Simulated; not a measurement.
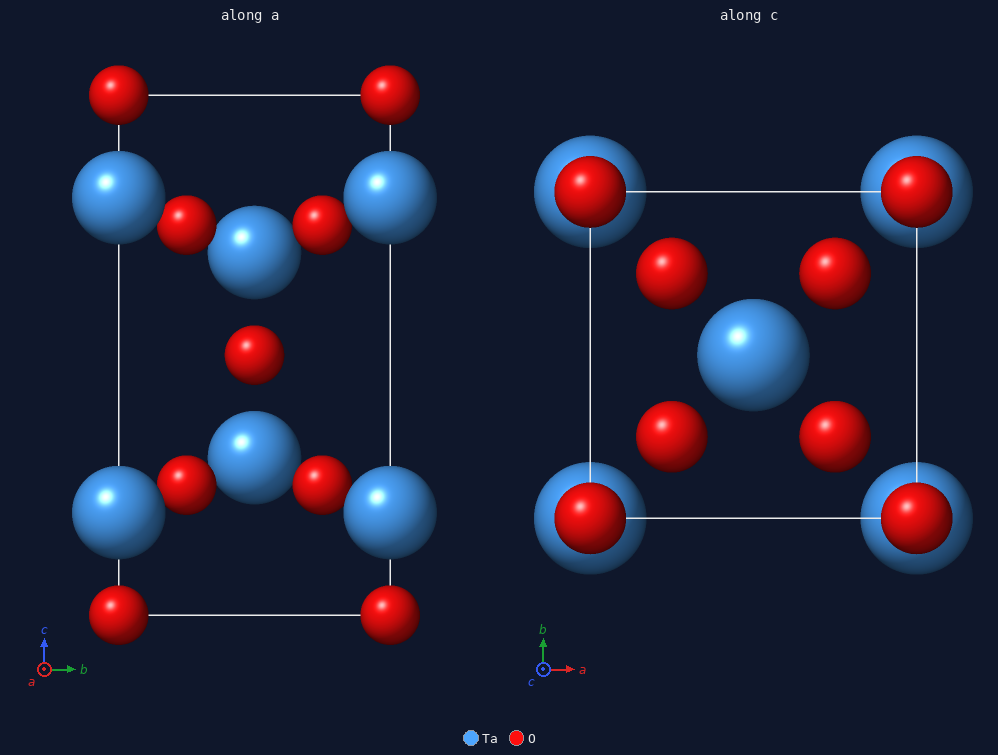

Shown here is a spheres-only view of the crystal, taken along the a axis and along the c axis. The lines enclose the conventional unit cell; boundary atoms appear with their images.

Ta$_{2}$O$_{5}$, space group I4/mmm (No. 139), a = 4.98 Å, b = 4.98 Å, c = 9.55 Å, α = 90.00°, β = 90.00°, γ = 90.00°.

Setup: unnamed code, DFT r2SCAN, scalar-relativistic, plane waves, PAW; 500 eV cutoff, k-points about 0.22 Å⁻¹ apart, Gaussian smearing of 0.05 eV, no spin polarisation.

Is the electronic structure metallic or gapped?

Answer. A semiconductor at this level, with a gap of 2.36 eV on the k-mesh (the true edges may lie between mesh points, so the gap can be somewhat smaller).

What is the computed pressure?

Answer. The computed pressure is 24.8 GPa (compressed: it would expand). The stress isn't hydrostatic: its largest component is 33.2 GPa in size.

The initial geometry was a structure listed in the Materials Project. The cell was then strained or its atoms displaced on purpose. A calculation with the program used it as input.

At this level of theory the run's own cell isn't at rest (compressed, at 25 GPa and forces up to 3.7 eV/Å), so its distances can differ from those at equilibrium, the more so the softer the solid.

Time and hardware: the r2SCAN single point behind this (7 atoms in its input) took 6.7 s of wall time on 2 threads of Intel Xeon 6975P-C (Granite Rapids), with a peak memory of 0.96 GiB. Command: `dft run input.yaml --threads 2 --pin off --max-ram 5120MiB --backend cpu --events-out ev --progress --plain --runs-dir out`. The host was shared, so the time is rough. The program was a development build.
